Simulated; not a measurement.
**Ga₂O₃: density, localisation and related maps**

```
Ga O
1.0
     0.00000    3.03906    0.00000
     1.38839    0.00000   -5.63998
    -6.12784   -1.51953   -0.00253
Ga O
4 6
Direct
  0.91276 0.20265 0.81602
  0.09380 0.79223 0.17811
  0.34455 0.68297 0.67961
  0.66201 0.31192 0.31452
  0.83579 0.89084 0.67157
  0.16421 0.10916 0.32843
  0.82666 0.43648 0.65332
  0.17334 0.56352 0.34668
  0.50371 0.74376 0.00743
  0.49629 0.25624 0.99257
```

Space group P1; changed on purpose from its base cell (all Ga atoms moved +0.025 Å, as atom 1 along Cartesian [1 1 1]); not relaxed (largest force 0.5 eV/Å).

The calculation used an electronic-structure code, DFT r2SCAN, scalar-relativistic, plane waves, PAW.

Core electrons are frozen (PAW), and the valence fields are smoothed inside the atomic spheres.

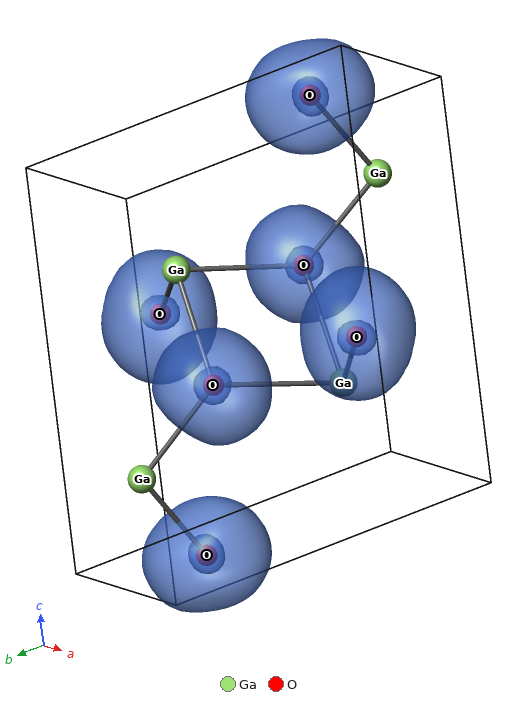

Figure 1. Isosurface of the ELF at 0.6 (blue), seen at an oblique angle. Core shells and regions of very low density are left out. Sticks mark near contacts.

### What do the ELF domains correspond to?

At this value the surface marks out six regions wrapped around O (the valence shell of each), counted in one cell of 10 atoms. Regions shared between cells count once.


Ga–O (1.82 Å): the ELF peaks at about 0.80 in the valence shell of O, 0.6 Å from its nucleus, and is about 0.40 at the midpoint. Ga–O (1.86 Å): the ELF peaks at about 0.80 in the valence shell of O, 0.6 Å from its nucleus, and is about 0.40 at the midpoint.

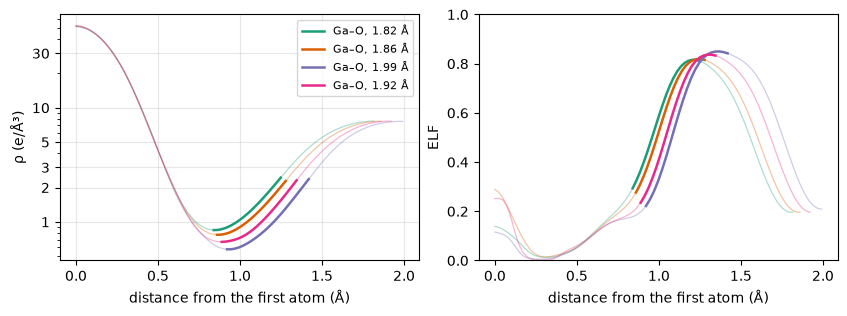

Figure 2. Valence electron density and electron localisation function along straight lines between neighbouring atoms. Thin, pale parts lie inside the atomic spheres.

### Compare the contacts.

Ga–O (1.82 Å): ρ at the midpoint is about 0.88 e/Å³; the ELF peaks at about 0.80 in the valence shell of O, 0.6 Å from its nucleus, and is about 0.40 at the midpoint.
Ga–O (1.86 Å): ρ is about 0.8 e/Å³ halfway; the ELF peaks at about 0.80 in the valence shell of O, 0.6 Å from its nucleus, and is about 0.40 at the midpoint.
Ga–O (1.99 Å): ρ is about 0.6 e/Å³ halfway; the ELF peaks at about 0.85 in the valence shell of O, 0.6 Å from its nucleus, and is about 0.30 at the midpoint.
Ga–O (1.92 Å): ρ at the midpoint is about 0.69 e/Å³; the ELF peaks at about 0.85 in the valence shell of O, 0.6 Å from its nucleus, and is about 0.35 at the midpoint.

### Does the calculation give a band gap?

It is gapped, with a Kohn–Sham gap of 3.0 eV at the computed k-points, an upper bound to the gap of this method.

Time and hardware: the r2SCAN single point behind this (10 atoms in its input) took 44 s of wall time on 2 threads of Intel Xeon 6975P-C (Granite Rapids), with a peak memory of 1 GiB. Command: `dft run input.yaml --threads 2 --pin off --max-ram 5120MiB --backend cpu --events-out ev --progress --plain --runs-dir out`. The host was shared, and the program was a development build.
